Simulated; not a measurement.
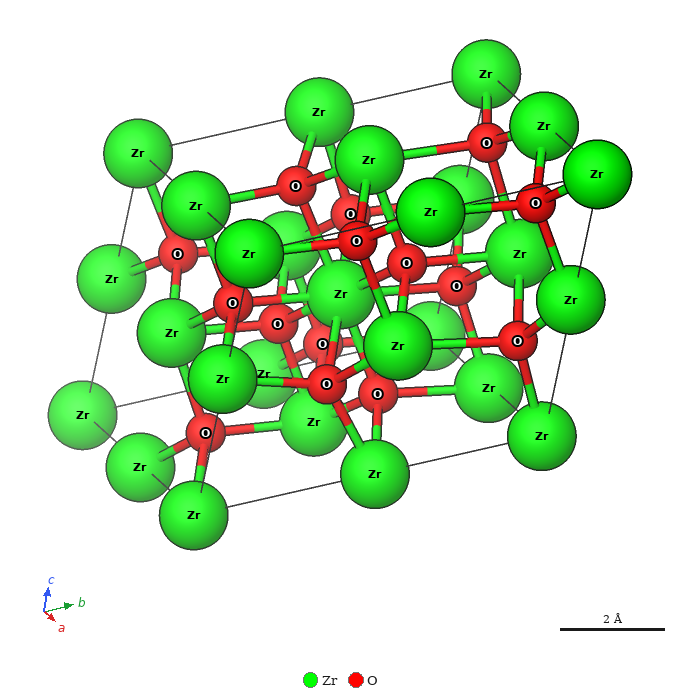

**Figure 1.** The structure as given in the input (ball-and-stick view of the cell of the calculation, seen slightly off an axis).

Nudged elastic band, with input and output: Zr8O15 (charge +2) (part 1 of 3)

System: Zr8O15 (defect cell, 23 atoms in the cell, total charge +2).
Method: DFT PBE, scalar-relativistic, plane waves, PAW, no spin polarisation.

The structure derives from an entry of the Crystallography Open Database.

**What the program printed**
```
Warning: neb: disabling space-group detection — the band's intermediate images generally break the endpoint symmetry, so no spatial operation reduces the k-mesh or symmetrises the density, except that a semilocal band can use its path's symmetry ahead of convergence; time reversal is kept, so that k and −k are solved as one point where they differ and the mesh holds both, and exact exchange and, on two spinor components, a DFT+U term hold to it where the run has them: on two components no moment then forms, and a state that bears one, which a typed moment (crystal.atoms[].spin; refused beside efield: under a hybrid functional) reaches, can lie lower, under hf by electronvolts; crystal.symmetry.detect: false (a key that needs symmetry detection or time reversal refuses this as the deck is read) with time_reversal: false beside it drops time reversal too
Engine: dft, x86_64-unknown-linux-gnu
Pseudopotentials: kind: paw
Pseudopotential: Zr, paw, valence charge 12, recommended cutoff 420 eV (normal), Zr.paw
Pseudopotential: O, paw, valence charge 6, recommended cutoff 420 eV (normal), O.paw
Functional definition: PBE
  parameter kappa = 0.804
  parameter beta = 0.06672455060314922
  exchange = pbe_x(kappa = kappa, mu = beta*pi^2/3)
  correlation = pbe_c(beta = beta)
parallel-image band execution: 4 concurrent image workers
NEB image 0
Crystal: 23 atoms, lattice volume = 267.775 Å³
Basis set: ecut = 420 eV, 5209 PW (Γ), exchange–correlation on 100×100×100 points (8 copies of the dense FFT grid, shifted against one another)
Bands: 115, of which v1, the nominal top of the filled ones, is band 92 counted from 1 (91 counted from 0)
Symmetry: 1 space group operations
k-points: 8
Non-local potential: Zr, projectors of the file, l = 0: 3, l = 1: 2, l = 2: 2, l = 3: 2
Non-local potential: O, projectors of the file, l = 0: 2, l = 1: 2, l = 2: 1
PAW form: soft (Blöchl's): semilocal exchange-correlation on the pseudo side does not see the compensation charge
PAW one-centre angular grid: Zr, 590 points (default); XC on 64 Gauss nodes
PAW one-centre angular grid: O, 110 points (default); XC on 64 Gauss nodes
Initial density: superposition of atomic densities (neutral atoms scaled as one to the charged cell's electrons: chi_scale 0, normalization atom), corrected by the library's trained network
Initial wavefunctions: pseudopotential atomic-orbital guess
Functional: x = pbe(κ = 0.804, μ = 0.2195149727645171), c = pbe(β = 0.06672455060314922)
SCF iter   1: F=—  HF=-42049.335849 eV  |F-HF|=—  |Δ(HF+E_count)|=         —  Δρ=2.23e-2  dr2=1.19e0  ethr=1.77e-3  ⟨swp⟩=5.0  Hψ=3447  notcnv=0  defer=3
preconditioner: auto → Resta (q_TF=auto, 2.563 Å⁻¹)  ε∞=4.1  [insulator: Δε(μ)=3.873 eV  Ē_g=16.714 eV  σ=0.020 eV  W_gap=1.00  n_scr=64 (ndim 8)  ℏωp=29.4 eV  f_vac=0.014  D(μ)=0.00/eV (n_scr^D=0)  ε∞_Penn≈4.1]
SCF iter   2: F=—  HF=-42049.040746 eV  |F-HF|=—  |Δ(HF+E_count)|=   2.95e-1  Δρ=6.72e-3  dr2=1.59e-1  ethr=6.45e-4  ⟨swp⟩=2.0  Hψ=1519  notcnv=0  defer=137
SCF iter   3: F=—  HF=-42049.012319 eV  |F-HF|=—  |Δ(HF+E_count)|=   2.84e-2  Δρ=3.29e-3  dr2=5.01e-2  ethr=8.62e-5  ⟨swp⟩=2.1  Hψ=1191  notcnv=0  defer=137
SCF iter   4: F=—  HF=-42049.006353 eV  |F-HF|=—  |Δ(HF+E_count)|=   5.97e-3  Δρ=9.74e-4  dr2=3.58e-3  ethr=2.72e-5  ⟨swp⟩=2.5  Hψ=1538  notcnv=0  defer=137
SCF iter   5: F=—  HF=-42049.008055 eV  |F-HF|=—  |Δ(HF+E_count)|=   1.70e-3  Δρ=8.79e-4  dr2=1.84e-3  ethr=1.95e-6  ⟨swp⟩=2.0  Hψ=1296  notcnv=0  defer=137
SCF iter   6: F=—  HF=-42049.007834 eV  |F-HF|=—  |Δ(HF+E_count)|=   2.20e-4  Δρ=1.80e-4  dr2=7.80e-5  ethr=9.97e-7  ⟨swp⟩=2.0  Hψ=1263  notcnv=0  defer=137
SCF iter   7: F=—  HF=-42049.007441 eV  |F-HF|=—  |Δ(HF+E_count)|=   3.93e-4  Δρ=5.74e-5  dr2=7.61e-6  ethr=4.24e-8  ⟨swp⟩=2.0  Hψ=1411  notcnv=0  defer=137
SCF iter   8: F=—  HF=-42049.007448 eV  |F-HF|=—  |Δ(HF+E_count)|=   7.08e-6  Δρ=3.98e-5  dr2=3.53e-6  ethr=4.14e-9  ⟨swp⟩=2.0  Hψ=1407  notcnv=0  defer=137
SCF iter   9: F=-42049.007448 eV  HF=-42049.007448 eV  |F-HF|=2.04e-7  |Δ(HF+E_count)|=   4.89e-8  Δρ=6.21e-6  dr2=9.68e-8  ethr=5.43e-11  ⟨swp⟩=3.0  Hψ=3618  notcnv=0
SCF 1 converged in 9 iterations: F = -42049.007448 eV  dr2 = 9.68e-8
  greatest PAW one-centre occupation: 0.995 electrons in one spin orbital (limit 2), on the Zr atom at site 4 (counted from 0), in its partial waves of l = 0
NSCF: frozen V_eff on 8 k-points
NEB image 6
SCF iter   1: F=—  HF=-42049.335842 eV  |F-HF|=—  |Δ(HF+E_count)|=         —  Δρ=2.23e-2  dr2=1.19e0  ethr=1.77e-3  ⟨swp⟩=5.1  Hψ=3424  notcnv=0  defer=13
SCF iter   2: F=—  HF=-42049.040762 eV  |F-HF|=—  |Δ(HF+E_count)|=   2.95e-1  Δρ=6.72e-3  dr2=1.59e-1  ethr=6.45e-4  ⟨swp⟩=2.0  Hψ=1519  notcnv=0  defer=137
SCF iter   3: F=—  HF=-42049.012331 eV  |F-HF|=—  |Δ(HF+E_count)|=   2.84e-2  Δρ=3.29e-3  dr2=5.01e-2  ethr=8.62e-5  ⟨swp⟩=2.1  Hψ=1191  notcnv=0  defer=137
SCF iter   4: F=—  HF=-42049.006359 eV  |F-HF|=—  |Δ(HF+E_count)|=   5.97e-3  Δρ=9.74e-4  dr2=3.58e-3  ethr=2.72e-5  ⟨swp⟩=2.5  Hψ=1538  notcnv=0  defer=137
SCF iter   5: F=—  HF=-42049.008054 eV  |F-HF|=—  |Δ(HF+E_count)|=   1.70e-3  Δρ=8.78e-4  dr2=1.83e-3  ethr=1.94e-6  ⟨swp⟩=2.0  Hψ=1296  notcnv=0  defer=137
SCF iter   6: F=—  HF=-42049.007837 eV  |F-HF|=—  |Δ(HF+E_count)|=   2.17e-4  Δρ=1.80e-4  dr2=7.80e-5  ethr=9.96e-7  ⟨swp⟩=2.0  Hψ=1263  notcnv=0  defer=137
SCF iter   7: F=—  HF=-42049.007441 eV  |F-HF|=—  |Δ(HF+E_count)|=   3.96e-4  Δρ=5.73e-5  dr2=7.58e-6  ethr=4.24e-8  ⟨swp⟩=2.0  Hψ=1411  notcnv=0  defer=137
SCF iter   8: F=—  HF=-42049.007448 eV  |F-HF|=—  |Δ(HF+E_count)|=   7.06e-6  Δρ=3.98e-5  dr2=3.53e-6  ethr=4.12e-9  ⟨swp⟩=2.0  Hψ=1407  notcnv=0  defer=137
SCF iter   9: F=-42049.007448 eV  HF=-42049.007448 eV  |F-HF|=2.03e-7  |Δ(HF+E_count)|=   5.29e-8  Δρ=6.20e-6  dr2=9.64e-8  ethr=5.43e-11  ⟨swp⟩=3.0  Hψ=3622  notcnv=0
SCF 2 converged in 9 iterations: F = -42049.007448 eV  dr2 = 9.64e-8
[... from here on the iterations of each SCF are left out, up to the last one ...]
NSCF: frozen V_eff on 8 k-points
NEB end point (image 0): max|allowed force component| = 1.251e-3 eV/Å (the criterion of neb.relax_end_points is 1.000e-2)
NEB end point (image 6): max|allowed force component| = 1.250e-3 eV/Å (the criterion of neb.relax_end_points is 1.000e-2)
NEB image 1
preconditioner: auto → Resta (q_TF=auto, 2.563 Å⁻¹)  ε∞=4.1  [insulator: Δε(μ)=3.753 eV  Ē_g=16.710 eV  σ=0.020 eV  W_gap=1.00  n_scr=64 (ndim 8)  ℏωp=29.4 eV  f_vac=0.014  D(μ)=0.00/eV (n_scr^D=0)  ε∞_Penn≈4.1]
SCF 3 converged in 9 iterations: F = -42048.816218 eV  dr2 = 9.22e-8
NEB image 2
preconditioner: auto → Resta (q_TF=auto, 2.563 Å⁻¹)  ε∞=4.1  [insulator: Δε(μ)=3.532 eV  Ē_g=16.708 eV  σ=0.020 eV  W_gap=1.00  n_scr=64 (ndim 8)  ℏωp=29.4 eV  f_vac=0.014  D(μ)=0.00/eV (n_scr^D=0)  ε∞_Penn≈4.1]
SCF 4 converged in 9 iterations: F = -42048.486471 eV  dr2 = 8.30e-8
NEB image 3
preconditioner: auto → Resta (q_TF=auto, 2.563 Å⁻¹)  ε∞=4.1  [insulator: Δε(μ)=3.431 eV  Ē_g=16.707 eV  σ=0.020 eV  W_gap=1.00  n_scr=64 (ndim 8)  ℏωp=29.4 eV  f_vac=0.013  D(μ)=0.00/eV (n_scr^D=0)  ε∞_Penn≈4.1]
SCF 5 converged in 9 iterations: F = -42048.326328 eV  dr2 = 8.30e-8
NEB image 4
SCF 6 converged in 9 iterations: F = -42048.486471 eV  dr2 = 8.28e-8
NEB image 5
SCF 7 converged in 9 iterations: F = -42048.816218 eV  dr2 = 9.23e-8
NEB iter   1: max|band force component| = 1.551e0 eV/Å  barrier→ = 0.6811 eV  barrier← = 0.6811 eV  Δτ_max = 0.0826 Å  (63 SCF iters)
NEB image 1
Initial density: handed on by an earlier stage of this run
Initial wavefunctions: those handed on with the density
preconditioner: auto → Resta (q_TF=auto, 2.563 Å⁻¹)  ε∞=4.1  [insulator: Δε(μ)=3.527 eV  Ē_g=16.631 eV  σ=0.020 eV  W_gap=1.00  n_scr=64 (ndim 8)  ℏωp=29.4 eV  f_vac=0.029  D(μ)=0.00/eV (n_scr^D=0)  ε∞_Penn≈4.1]
SCF 8 converged in 9 iterations: F = -42048.875811 eV  dr2 = 6.27e-9
NEB image 2
preconditioner: auto → Resta (q_TF=auto, 2.563 Å⁻¹)  ε∞=4.1  [insulator: Δε(μ)=3.351 eV  Ē_g=16.642 eV  σ=0.020 eV  W_gap=1.00  n_scr=64 (ndim 8)  ℏωp=29.4 eV  f_vac=0.028  D(μ)=0.00/eV (n_scr^D=0)  ε∞_Penn≈4.1]
SCF 9 converged in 9 iterations: F = -42048.651527 eV  dr2 = 2.10e-8
NEB image 3
preconditioner: auto → Resta (q_TF=auto, 2.563 Å⁻¹)  ε∞=4.1  [insulator: Δε(μ)=3.253 eV  Ē_g=16.646 eV  σ=0.020 eV  W_gap=1.00  n_scr=64 (ndim 8)  ℏωp=29.4 eV  f_vac=0.027  D(μ)=0.00/eV (n_scr^D=0)  ε∞_Penn≈4.1]
SCF 10 converged in 9 iterations: F = -42048.543649 eV  dr2 = 2.57e-8
NEB image 4
SCF 11 converged in 9 iterations: F = -42048.651527 eV  dr2 = 2.11e-8
NEB image 5
SCF 12 converged in 9 iterations: F = -42048.875811 eV  dr2 = 6.40e-9
NEB iter   2: max|band force component| = 5.498e-1 eV/Å  barrier→ = 0.4638 eV  barrier← = 0.4638 eV  Δτ_max = 0.0251 Å  (45 SCF iters)
[... from here on the SCF iterations and repeated set-up lines of each step are left out, up to the last step ...]
NEB image 1
SCF 13 converged in 7 iterations: F = -42048.894948 eV  dr2 = 4.14e-8
NEB image 2
SCF 14 converged in 7 iterations: F = -42048.696336 eV  dr2 = 7.22e-8
NEB image 3
SCF 15 converged in 7 iterations: F = -42048.603262 eV  dr2 = 8.82e-8
NEB image 4
SCF 16 converged in 7 iterations: F = -42048.696336 eV  dr2 = 7.26e-8
NEB image 5
SCF 17 converged in 7 iterations: F = -42048.894948 eV  dr2 = 4.20e-8
NEB iter   3: max|band force component| = 2.042e-1 eV/Å  barrier→ = 0.4042 eV  barrier← = 0.4042 eV  CI = image 3  Δτ_max = 0.0063 Å  (35 SCF iters)
NEB image 1
SCF 18 converged in 7 iterations: F = -42048.900818 eV  dr2 = 7.92e-9
NEB image 2
SCF 19 converged in 6 iterations: F = -42048.703265 eV  dr2 = 7.67e-8
NEB image 3
SCF 20 converged in 6 iterations: F = -42048.609984 eV  dr2 = 6.60e-8
NEB image 4
SCF 21 converged in 6 iterations: F = -42048.703265 eV  dr2 = 7.67e-8
NEB image 5
SCF 22 converged in 6 iterations: F = -42048.900818 eV  dr2 = 9.37e-8
NEB iter   4: max|band force component| = 1.487e-1 eV/Å  barrier→ = 0.3975 eV  barrier← = 0.3975 eV  CI = image 3  Δτ_max = 0.0296 Å  (31 SCF iters)
NEB image 1
SCF 23 converged in 7 iterations: F = -42048.919694 eV  dr2 = 9.27e-8
NEB image 2
SCF 24 converged in 7 iterations: F = -42048.717475 eV  dr2 = 3.80e-8
NEB image 3
SCF 25 converged in 7 iterations: F = -42048.618819 eV  dr2 = 2.60e-8
NEB image 4
SCF 26 converged in 7 iterations: F = -42048.717474 eV  dr2 = 3.81e-8
NEB image 5
SCF 27 converged in 7 iterations: F = -42048.919691 eV  dr2 = 9.57e-8
NEB iter   5: max|band force component| = 9.220e-2 eV/Å  barrier→ = 0.3886 eV  barrier← = 0.3886 eV  CI = image 3  Δτ_max = 0.0107 Å  (35 SCF iters)
NEB image 1
SCF 28 converged in 7 iterations: F = -42048.925812 eV  dr2 = 1.66e-8
NEB image 2
SCF 29 converged in 6 iterations: F = -42048.720443 eV  dr2 = 5.05e-8
NEB image 3
SCF 30 converged in 6 iterations: F = -42048.619793 eV  dr2 = 3.19e-8
NEB image 4
SCF 31 converged in 6 iterations: F = -42048.720444 eV  dr2 = 5.04e-8
NEB image 5
SCF 32 converged in 7 iterations: F = -42048.925814 eV  dr2 = 1.69e-8
NEB iter   6: max|band force component| = 9.169e-2 eV/Å  barrier→ = 0.3877 eV  barrier← = 0.3877 eV  CI = image 3  Δτ_max = 0.1969 Å  (32 SCF iters)
NEB image 1
SCF 33 converged in 10 iterations: F = -42048.731050 eV  dr2 = 2.27e-8
NEB image 2
SCF 34 converged in 9 iterations: F = -42048.653771 eV  dr2 = 2.16e-8
NEB image 3
SCF 35 converged in 6 iterations: F = -42048.620204 eV  dr2 = 2.93e-8
NEB image 4
SCF 36 converged in 9 iterations: F = -42048.653966 eV  dr2 = 2.15e-8
NEB image 5
SCF 37 converged in 10 iterations: F = -42048.730238 eV  dr2 = 2.24e-8
NEB iter   7: max|band force component| = 1.309e0 eV/Å  barrier→ = 0.3872 eV  barrier← = 0.3872 eV  CI = image 3  Δτ_max = 0.0989 Å  (44 SCF iters)
NEB image 1
SCF 38 converged in 9 iterations: F = -42048.778999 eV  dr2 = 2.34e-8
NEB image 2
SCF 39 converged in 9 iterations: F = -42048.798221 eV  dr2 = 9.90e-9
NEB image 3
SCF 40 converged in 5 iterations: F = -42048.620313 eV  dr2 = 4.88e-8
NEB image 4
SCF 41 converged in 9 iterations: F = -42048.798266 eV  dr2 = 9.71e-9
NEB image 5
SCF 42 converged in 9 iterations: F = -42048.778753 eV  dr2 = 2.35e-8
NEB iter   8: max|band force component| = 7.708e-1 eV/Å  barrier→ = 0.3871 eV  barrier← = 0.3871 eV  CI = image 3  Δτ_max = 0.0973 Å  (41 SCF iters)
NEB image 1
SCF 43 converged in 9 iterations: F = -42048.921352 eV  dr2 = 6.06e-9
NEB image 2
SCF 44 converged in 9 iterations: F = -42048.831586 eV  dr2 = 1.43e-8
NEB image 3
SCF 45 converged in 4 iterations: F = -42048.620330 eV  dr2 = 8.66e-8
NEB image 4
SCF 46 converged in 9 iterations: F = -42048.831762 eV  dr2 = 1.43e-8
NEB image 5
SCF 47 converged in 9 iterations: F = -42048.921197 eV  dr2 = 6.00e-9
NEB iter   9: max|band force component| = 4.980e-1 eV/Å  barrier→ = 0.3871 eV  barrier← = 0.3871 eV  CI = image 3  Δτ_max = 0.0678 Å  (40 SCF iters)
NEB image 1
SCF 48 converged in 8 iterations: F = -42048.867339 eV  dr2 = 6.34e-8
NEB image 2
SCF 49 converged in 8 iterations: F = -42048.885460 eV  dr2 = 9.40e-8
NEB image 3
SCF 50 converged in 4 iterations: F = -42048.620341 eV  dr2 = 1.20e-8
NEB image 4
SCF 51 converged in 8 iterations: F = -42048.885505 eV  dr2 = 9.31e-8
NEB image 5
SCF 52 converged in 8 iterations: F = -42048.867238 eV  dr2 = 6.53e-8
NEB iter  10: max|band force component| = 2.563e-1 eV/Å  barrier→ = 0.3871 eV  barrier← = 0.3871 eV  CI = image 3  Δτ_max = 0.0998 Å  (36 SCF iters)
NEB image 1
SCF 53 converged in 9 iterations: F = -42048.983180 eV  dr2 = 3.88e-9
NEB image 2
SCF 54 converged in 8 iterations: F = -42048.844035 eV  dr2 = 9.37e-8
NEB image 3
SCF 55 converged in 3 iterations: F = -42048.620341 eV  dr2 = 7.12e-8
NEB image 4
SCF 56 converged in 8 iterations: F = -42048.844059 eV  dr2 = 9.35e-8
NEB image 5
SCF 57 converged in 9 iterations: F = -42048.983107 eV  dr2 = 3.91e-9
NEB iter  11: max|band force component| = 1.462e-1 eV/Å  barrier→ = 0.3871 eV  barrier← = 0.3871 eV  CI = image 3  Δτ_max = 0.1998 Å  (37 SCF iters)
NEB image 1
SCF 58 converged in 9 iterations: F = -42048.967103 eV  dr2 = 2.47e-8
NEB image 2
SCF 59 converged in 9 iterations: F = -42048.745328 eV  dr2 = 8.48e-9
NEB image 3
SCF 60 converged in 2 iterations: F = -42048.620342 eV  dr2 = 2.89e-8
NEB image 4
SCF 61 converged in 9 iterations: F = -42048.745401 eV  dr2 = 8.50e-9
NEB image 5
SCF 62 converged in 9 iterations: F = -42048.967169 eV  dr2 = 2.51e-8
NEB iter  12: max|band force component| = 2.636e-1 eV/Å  barrier→ = 0.3871 eV  barrier← = 0.3871 eV  CI = image 3  Δτ_max = 0.0266 Å  (38 SCF iters)
NEB image 1
SCF 63 converged in 7 iterations: F = -42048.960426 eV  dr2 = 6.20e-8
NEB image 2
SCF 64 converged in 7 iterations: F = -42048.737437 eV  dr2 = 1.42e-8
NEB image 3
SCF 65 converged in 2 iterations: F = -42048.620342 eV  dr2 = 3.33e-8
NEB image 4
SCF 66 converged in 7 iterations: F = -42048.737488 eV  dr2 = 1.38e-8
NEB image 5
SCF 67 converged in 7 iterations: F = -42048.960492 eV  dr2 = 6.20e-8
NEB iter  13: max|band force component| = 8.167e-2 eV/Å  barrier→ = 0.3871 eV  barrier← = 0.3871 eV  CI = image 3  Δτ_max = 0.0077 Å  (30 SCF iters)
NEB image 1
SCF 68 converged in 6 iterations: F = -42048.956236 eV  dr2 = 7.82e-8
NEB image 2
SCF 69 converged in 6 iterations: F = -42048.734733 eV  dr2 = 1.62e-8
NEB image 3
SCF 70 converged in 2 iterations: F = -42048.620342 eV  dr2 = 2.37e-8
NEB image 4
SCF 71 converged in 6 iterations: F = -42048.734734 eV  dr2 = 1.64e-8
NEB image 5
SCF 72 converged in 6 iterations: F = -42048.956229 eV  dr2 = 7.98e-8
NEB iter  14: max|band force component| = 5.443e-2 eV/Å  barrier→ = 0.3871 eV  barrier← = 0.3871 eV  CI = image 3  Δτ_max = 0.0047 Å  (26 SCF iters)
```

Time and hardware: the PBE path search behind this (23 atoms in its input) took 14 min of wall time on 4 threads of AMD EPYC (Zen 3), with a peak memory of 1.9 GiB. Command: `dft run input.yaml --threads 4 --pin off --max-ram 10240MiB --backend cpu --events-out ev --progress --plain --runs-dir out`. The host was shared with other jobs. The program was a development build.
